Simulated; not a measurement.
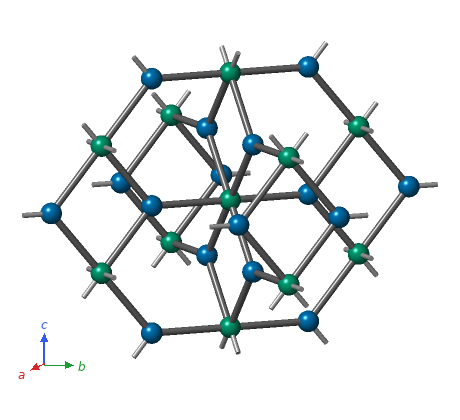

The net above was derived from one of the structures below (computed or model cells, partly hypothetical) by pruning terminal atoms and folding two-connected atoms into edges (only the bonds listed count; of a layer or chain structure one layer or chain is shown).

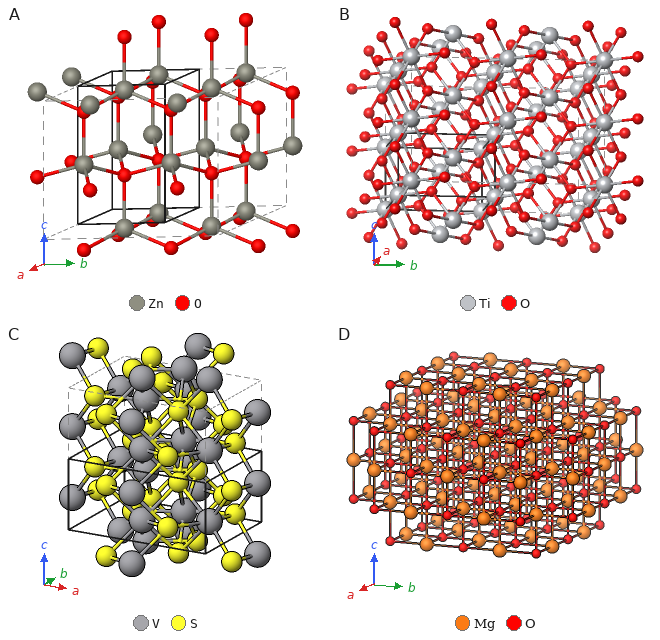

A: ZnO (bonds: O–Zn below 2.2 Å)
B: TiO2 (bonds: O–Ti below 2.2 Å)
C: V₃S₄ (bonds: S–V below 2.8 Å)
D: MgO (bonds: Mg–O below 2.4 Å)
All are geometries used in or obtained from electronic-structure calculations.

**Which structure gives this net?**

B, TiO2: a binodal (3,6)-connected, three-periodic net; O is a 3-connected node; Ti is a 6-connected node, in the ratio 2:1. It is the rtl net, known from rutile. The others give a uninodal 4-connected, three-periodic net (A), a trinodal (4,6,6)-connected, three-periodic net (C) and a uninodal 6-connected, three-periodic net (D).

Time and hardware: 4 timed runs behind this (inputs of 2 to 14 atoms) took 0.87 to 14 s of wall time each, on 2 to 4 threads of Arm Neoverse V2 or Intel Xeon Platinum 8259CL (Skylake/Cascade Lake). The hosts were shared with other jobs. The program was a development build.
